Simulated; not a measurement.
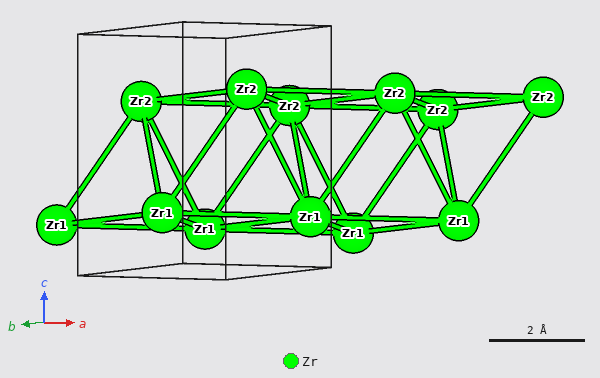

This is a symmetric starting cell of Zr. The picture is a ball-and-stick view of the cell of the calculation, repeated 3 × 2 × 1 with one cell outlined, seen from a free direction.

The calculation used DFT r2SCAN, scalar-relativistic, plane waves, PAW. (plane-wave cutoff 500 eV; k-point mesh 15 × 15 × 8; occupations gaussian; smearing width 0.1 eV; no spin polarisation)

The variant: All lengths are scaled by −2.9 % (volume −8.3 %), the atoms keeping their fractional coordinates. No relaxation follows. The starting cell wasn't computed here and needn't be at equilibrium, so the pressure needn't be due to the change alone.

**What does the calculation give for the changed structure?**

Some distances before and after: Zr–Zr 3.232 → 3.139 Å, Zr–Zr 3.179 → 3.088 Å. The space group stays P6_3/mmc (No. 194). The pressure is 10.7 GPa (not all of it need come from the change, since the unchanged cell can be under pressure at this level too). The principal stresses (compression positive) are 11.0 GPa along c and 10.5 GPa across it. All forces vanish by symmetry.

Drawn alike, the variant:

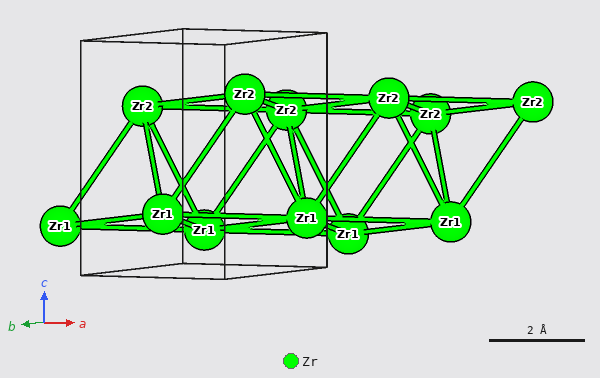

Run time: the r2SCAN single point behind this (2 atoms in its input) took 6.8 s (wall time) on one thread (processor not recorded). Launch command: `dft run input.yaml --threads 1 --pin off --max-ram 1331MiB --backend cpu --events-out ev --progress --plain --runs-dir out`. The program was a development build.
